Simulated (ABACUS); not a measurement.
**A series of single points on Ag₂O**

System: Ag₂O (Pn-3m, 6 atoms in the cell).
Method: Kohn-Sham DFT of a periodic cell, PBEsol, PseudoDojo NC SR 0.4.1 PBEsol standard, no spin polarisation (ABACUS 3.10.1).

The 7 runs differ only in the geometry, by an even scaling of the cell at fixed fractional positions. The structure derives from an entry of the Crystallography Open Database.

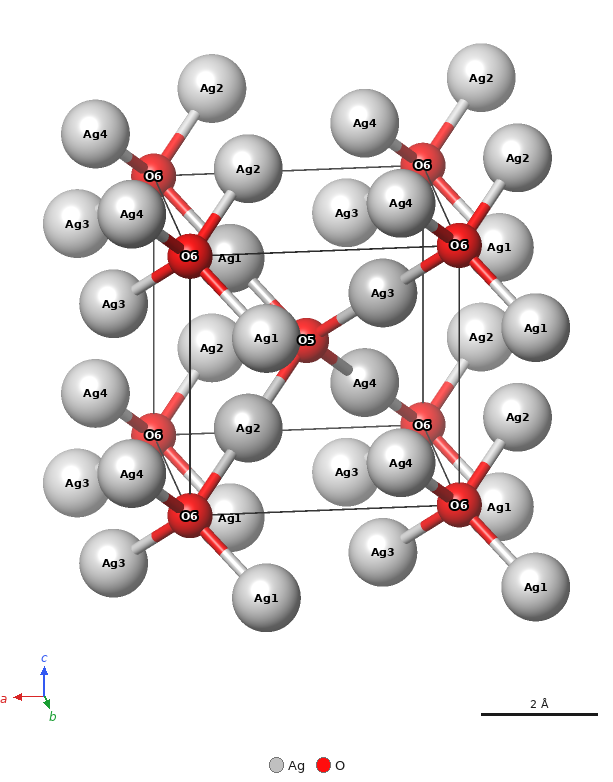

Figure 1. The structure of run 4 (ball-and-stick view of the cell of the calculation, seen at an oblique angle; neighbours outside the cell are drawn fainter; atoms are numbered from 1 in the order of the input). An atom can appear more than once, as a periodic image.

## Input file of run 4
```
INPUT_PARAMETERS
suffix              Ag2O
calculation         scf
basis_type          pw
pseudo_dir          ./
symmetry            1
dft_functional      pbesol
ecutwfc             84
pseudo_rcut         7
nspin               1
nbands              53
ks_solver           dav
smearing_method     fd
smearing_sigma      0.00367493
scf_thr             1e-08
scf_nmax            100
mixing_type         broyden
mixing_beta         0.7
cal_force           1
cal_stress          1
kpar                4
```

## File STRU of run 4
```
ATOMIC_SPECIES
Ag 107.8682 Ag.upf
O 15.9990 O.upf

LATTICE_CONSTANT
1.8897261246

LATTICE_VECTORS
4.7180000000 0.0000000000 0.0000000000
0.0000000000 4.7180000000 0.0000000000
0.0000000000 0.0000000000 4.7180000000

ATOMIC_POSITIONS
Direct

Ag
0.0
4
0.7500000000 0.2500000000 0.7500000000 1 1 1
0.7500000000 0.7500000000 0.2500000000 1 1 1
0.2500000000 0.7500000000 0.7500000000 1 1 1
0.2500000000 0.2500000000 0.2500000000 1 1 1

O
0.0
2
0.5000000000 0.5000000000 0.5000000000 1 1 1
0.0000000000 0.0000000000 0.0000000000 1 1 1
```

## File KPT of run 4
```
K_POINTS
0
Gamma
6 6 6 0 0 0
```

Command:
```bash
OMP_NUM_THREADS=1 mpirun -np 4 abacus > log
```

Run 5 differs from it as follows:
```diff
-4.7180000000 0.0000000000 0.0000000000
-0.0000000000 4.7180000000 0.0000000000
-0.0000000000 0.0000000000 4.7180000000
+4.7492459437 0.0000000000 0.0000000000
+0.0000000000 4.7492459437 0.0000000000
+0.0000000000 0.0000000000 4.7492459437
```

## Results, with one run withheld

| run | volume per atom (Å³) | free energy per atom, from the lowest run given (meV) | pressure (GPa) |
| --- | --- | --- | --- |
| 1 | 16.453 | 15.03 | 5.48 |
| 2 | 16.803 | 5.46 | 3.18 |
| 3 | 17.153 | 0.63 | 1.11 |
| 4 | 17.503 | 0.00 | −0.69 |
| 5 | 17.853 | ? | ? |
| 6 | 18.204 | 9.39 | −3.67 |
| 7 | 18.554 | 18.60 | −4.90 |

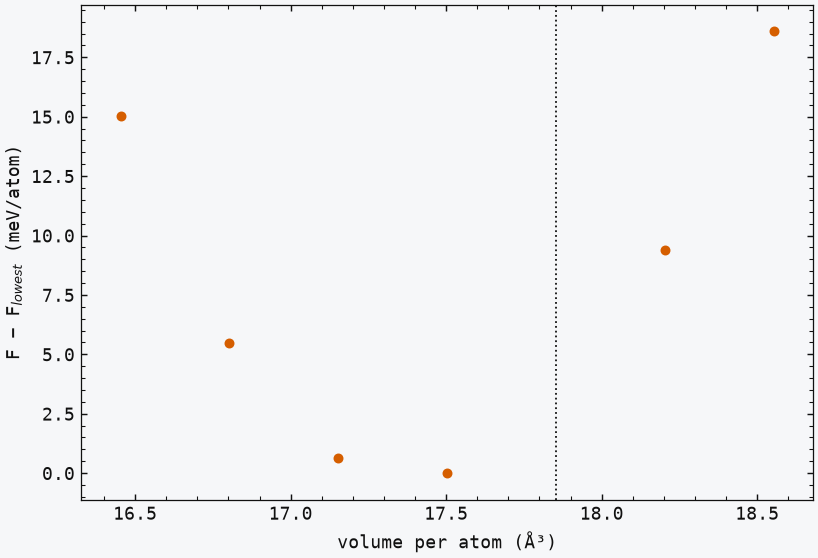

Figure 2. Free energy per atom of the runs given; the dotted line marks run 5.

What should run 5 give?

A cubic polynomial in V^(−2/3) (the Birch–Murnaghan form), fitted to the 6 runs given, misses them by at most 0.01 meV per atom. With x = V^(−2/3) − 0.14882 Å⁻², it reads F = −0.20719 − 190.55 x + 4.8024e+05 x² + 1.9278e+06 x³ (meV per atom). At run 5 it gives 3.05 meV per atom, and the run itself gives 3.06. The slope of the fit gives a pressure −dF/dV of −2.18 GPa there, and the run prints −2.27 GPa. The two needn't agree exactly: the fit is approximate, and the printed stress carries an error of its own. The fit has its minimum at 17.384 Å³ per atom, where V d²F/dV² gives 87.6 GPa: the bulk modulus at this level, since symmetry fixes the shape and the positions.

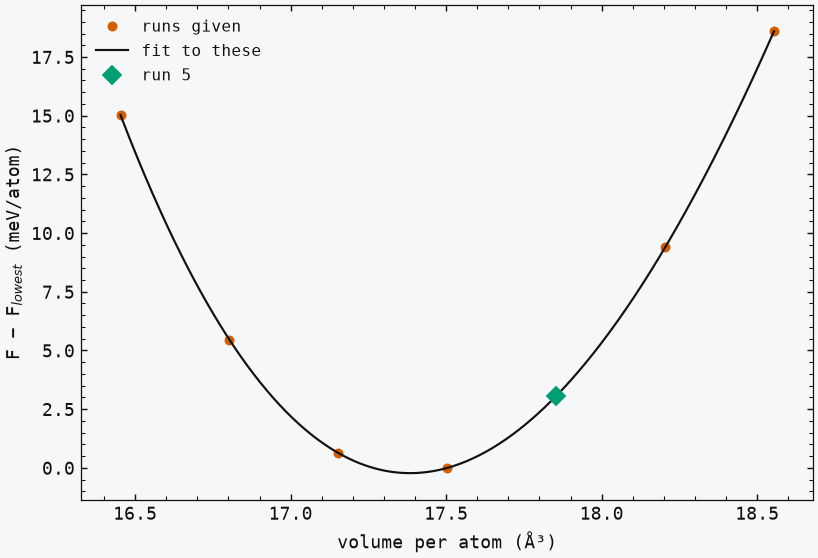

Figure 3. The fit and the withheld run.

## Some lines of the output (run 5)
```
[...]
                             Volume (A^3) = 107.121
 E_Fermi        0.7909341446         10.7612111099
 E_Fermi        0.8125021560         11.0546589595
 E_Fermi        0.7644844686         10.4013448061
 E_Fermi        0.7793954597         10.6042192477
 E_Fermi        0.7765355934         10.5653087700
 E_Fermi        0.7763284731         10.5624907532
 E_Fermi        0.7764488787         10.5641289558
 E_KS(sigma->0) -1304.8142433928     -17752.9085417009
 E_Fermi        0.7764619768         10.5643071653
 final etot is -17752.90962 eV
 EFERMI = 10.564307165 eV
 TOTAL-PRESSURE: -22.698670 KBAR
 !FINAL_ETOT_IS -17752.9096204026136547 eV
```

Timing: 7 timed runs behind this (PBEsol equation of state; inputs of 6 atoms) took 55 to 65 s of wall time each (median 56 s), on 4 MPI ranks of Intel Xeon Platinum 8259CL (Skylake/Cascade Lake). The hosts were shared with other jobs.
